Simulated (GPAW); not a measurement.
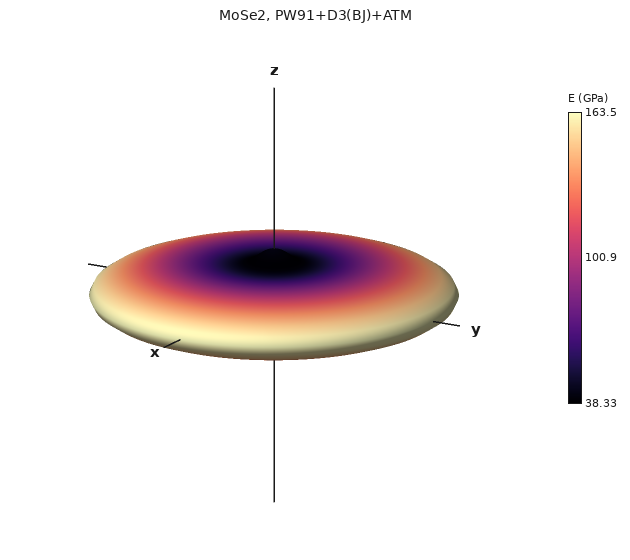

The figure shows the Young's modulus as a surface whose radius and colour give its value in each direction for MoSe₂, space group P6_3/mmc (No. 194).

Structure:
```yaml
crystal:
  lattice:
    - [3.30053, 0.00000, 0.00000]
    - [-1.65026, 2.85834, 0.00000]
    - [0.00000, 0.00000, 13.03022]
  atoms:
    - { symbol: Mo, position: [0.66667, 0.33333, 0.75000] }
    - { symbol: Mo, position: [0.33333, 0.66667, 0.25000] }
    - { symbol: Se, position: [0.66667, 0.33333, 0.37819] }
    - { symbol: Se, position: [0.33333, 0.66667, 0.87819] }
    - { symbol: Se, position: [0.66667, 0.33333, 0.12181] }
    - { symbol: Se, position: [0.33333, 0.66667, 0.62181] }
```

Method: PAW DFT in plane waves, on a grid or in atomic orbitals, no spin polarisation; elastic constants in Voigt order on the axes of the given cell (GPAW 26.7.0). Level: PW91 with D3(BJ)+ATM.

- k mesh: 9×9×2
- occupations: Fermi–Dirac
- smearing width: 0.05 eV
- potentials: PAW data sets made by gpaw setup for the functional
- wave cutoff: 600 eV
- read at: relaxed cell
- program settings: basis pw, grid held yes

The cell shown is the relaxed one, at which the result was read.

> How anisotropic is Young's modulus?

Over all directions E runs from 38 to 164 GPa, a ratio of 4.3, a strong anisotropy.

> What is E along the Cartesian axes and along their diagonal?

E is 164 GPa along x, 164 GPa along y and 42 GPa along z, and 50 GPa along the body diagonal x + y + z.

The computed values:

Stiffness matrix C (GPa), Voigt order:
|  | xx | yy | zz | yz | xz | xy |
| --- | --- | --- | --- | --- | --- | --- |
| xx | 174.4 | 40.9 | 9.7 | 0.0 | 0.0 | 0.0 |
| yy | 40.9 | 174.4 | 9.7 | 0.0 | 0.0 | 0.0 |
| zz | 9.7 | 9.7 | 43.3 | 0.0 | 0.0 | 0.0 |
| yz | 0.0 | 0.0 | 0.0 | 14.6 | 0.0 | 0.0 |
| xz | 0.0 | 0.0 | 0.0 | 0.0 | 14.6 | 0.0 |
| xy | 0.0 | 0.0 | 0.0 | 0.0 | 0.0 | 66.7 |

The GPAW run behind this (6 atoms in its input) took 63 min of wall time on one thread of Intel Xeon Platinum 8488C (Sapphire Rapids). The host was shared, so the time is rough.
